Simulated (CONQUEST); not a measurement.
# Energy of AlAs along an even scaling of the cell

System: AlAs (F-43m, 4 atoms in the cell).
Method: Kohn-Sham DFT of a periodic cell, PBE, PseudoDojo NC PBE, no spin polarisation (CONQUEST 1.3).

The 7 runs differ only in the geometry, by an even scaling of the cell at fixed fractional positions. The structure derives from an entry of the Crystallography Open Database.

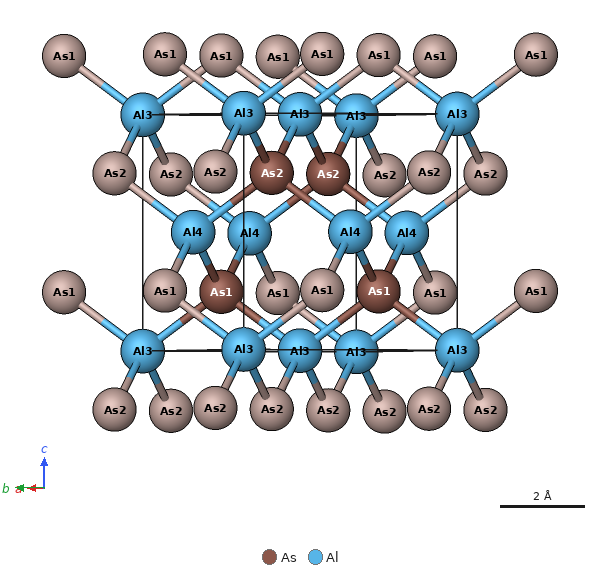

Figure 1. The structure of run 4 (ball-and-stick view of the cell 2 times as large as that of the calculation, set on its symmetry axes, seen at an oblique angle; neighbours outside the cell are drawn fainter; atoms are numbered from 1 in the order of the input).

### Input of run 4
```
IO.Title AlAs
IO.Coordinates coords.dat
IO.FractionalAtomicCoords T
IO.Iprint 2
IO.Iprint_init 1
General.NumberOfSpecies 2
General.PseudopotentialType hamann
AtomMove.TypeOfRun static
AtomMove.FullStress T
Grid.PointsAlongX 40
Grid.PointsAlongY 40
Grid.PointsAlongZ 60
DM.SolutionMethod diagon
Diag.MPMesh T
Diag.GammaCentred T
Diag.MPMeshX 7
Diag.MPMeshY 7
Diag.MPMeshZ 5
Diag.kT 0.00183747
minE.SCTolerance 1e-6
SC.MaxIters 100
IO.AtomChargeOutput T
%block ChemicalSpeciesLabel
1 74.920 As
2 26.980 Al
%endblock
```

Command:
```bash
Conquest
```

Lattice vectors (Å) and fractional positions of run 4:
```
   4.002790    0.000000    0.000000
   0.000000    4.002790    0.000000
   0.000000    0.000000    5.660800
As  0.000000  0.500000  0.250000
As  0.500000  0.000000  0.750000
Al  0.000000  0.000000  0.000000
Al  0.500000  0.500000  0.500000
```

Run 6 has the same physical settings and fractional positions; its lattice vectors (Å) are:
```
   4.055464    0.000000    0.000000
   0.000000    4.055464    0.000000
   0.000000    0.000000    5.735293
```

### Results, with one run withheld

```tsv
run	volume per atom (Å³)	free energy per atom, from the lowest run given (meV)	pressure (GPa)	gap on the mesh (eV)
1	21.314	59.08	8.92	1.29
2	21.768	36.79	6.79	1.33
3	22.221	20.19	4.94	1.36
4	22.675	9.01	3.15	1.40
5	23.128	2.17	1.75	1.43
6	23.582	?	?	?
7	24.035	0.00	−0.91	1.49
```

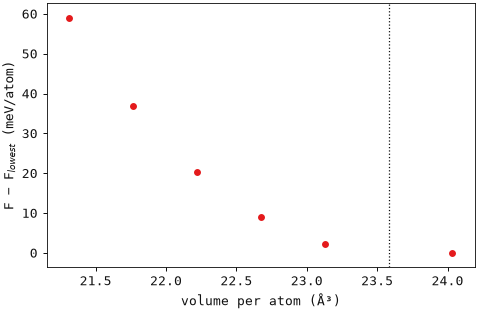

Figure 2. Free energy per atom of the runs given; the dotted line marks run 6.

What should run 6 give?

A cubic polynomial in V^(−2/3) (the Birch–Murnaghan form), fitted to the 6 runs given, misses them by at most 0.09 meV per atom. With x = V^(−2/3) − 0.12549 Å⁻², it reads F = 12.871 + 6395.5 x + 7.724e+05 x² + 5.6223e+06 x³ (meV per atom). At run 6 it gives −0.65 meV per atom, and the run itself gives −0.78. The slope of the fit gives a pressure −dF/dV of 0.36 GPa there, and the run prints 0.35 GPa. The fit has its minimum at 23.716 Å³ per atom, where V d²F/dV² gives 61.6 GPa: the bulk modulus at this level, since symmetry fixes the shape and the positions. The gap on the mesh goes, without turning, from 1.29 eV in run 1 to 1.49 eV in run 7; run 6 has 1.46 eV. These are gaps of this functional on this mesh, which can miss the band edges; they aren't the measured gap.

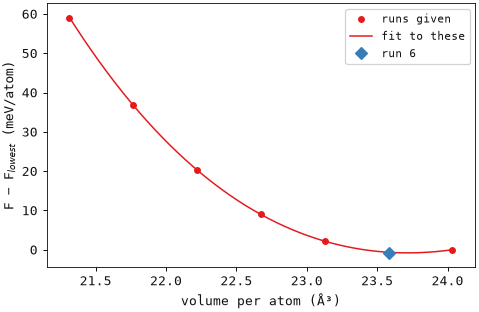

Figure 3. The fit and the withheld run.

### Some lines of the output (run 6)
```
[...]
      Using Fermi-Dirac smearing
          DFT Total Energy                 :      -216.805183621191389 Ha
          DFT Total Energy                 :      -216.812130464361843 Ha
          DFT Total Energy                 :      -216.812261620718374 Ha
          DFT Total Energy                 :      -216.812268349901956 Ha
          DFT Total Energy                 :      -216.812268478207784 Ha
          DFT Total Energy                 :      -216.812268489189051 Ha
      |* DFT total energy        =      -216.812268489189051 Ha
    force: Average pressure:      0.35254457 GPa
```

Notes: With a small basis of atomic orbitals these values can differ much from converged plane-wave results.

Timing: 7 timed runs behind this (PBE equation of state) took 78 s to 1.9 min of wall time each (median 93 s), on one thread of Intel Xeon Platinum 8375C (Ice Lake). The hosts were shared with other jobs, which can slow a run.
